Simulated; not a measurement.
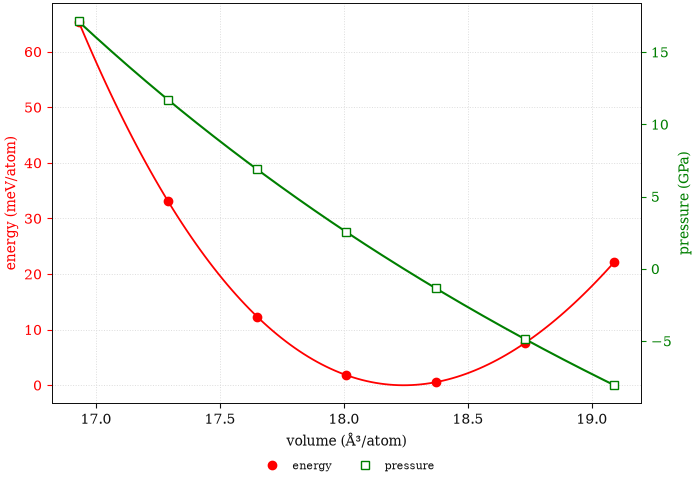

Plotted: energy and pressure against volume for Ta, space group Im-3m (No. 229).

The given structure:
```cif
data_structure
_symmetry_space_group_name_H-M 'P 1'
_symmetry_Int_Tables_number 1
_cell_length_a 2.8601
_cell_length_b 2.8601
_cell_length_c 2.8601
_cell_angle_alpha 109.471
_cell_angle_beta 109.471
_cell_angle_gamma 109.471
_cell_volume 18.01
loop_
_atom_site_label
_atom_site_type_symbol
_atom_site_fract_x
_atom_site_fract_y
_atom_site_fract_z
_atom_site_occupancy
Ta1 Ta 0.00000 0.00000 0.00000 1
```

How it was computed, with an electronic-structure code: plane-wave DFT, no spin polarisation; energies at scaled volumes of the given cell, shape and fractions fixed, counted from the fit's minimum, third-order Birch-Murnaghan fit. Level: PBE.

- k mesh: 11×11×11
- occupations: Fermi–Dirac
- smearing width: 0.05 eV
- potentials: PseudoDojo standard
- wave cutoff: 789.1 eV
- density cutoff: 3157 eV

Q: What equilibrium volume and bulk modulus follow from the curve?

A: A third-order Birch–Murnaghan fit gives V0 = 18.24 Å³/atom, B0 = 195 GPa and B′ = 4.4.

Q: Read off the course of the pressure.

A: It falls from 17.12 GPa at volume 16.93 Å³/atom to −8.06 GPa at 19.09 Å³/atom, and changes sign near 18.25 Å³/atom.

Cost: the PBE equation of state behind this took 5.7 s (wall time) on 2 threads of Arm Neoverse V2. The host was shared, so the time is rough. The program was a development build.
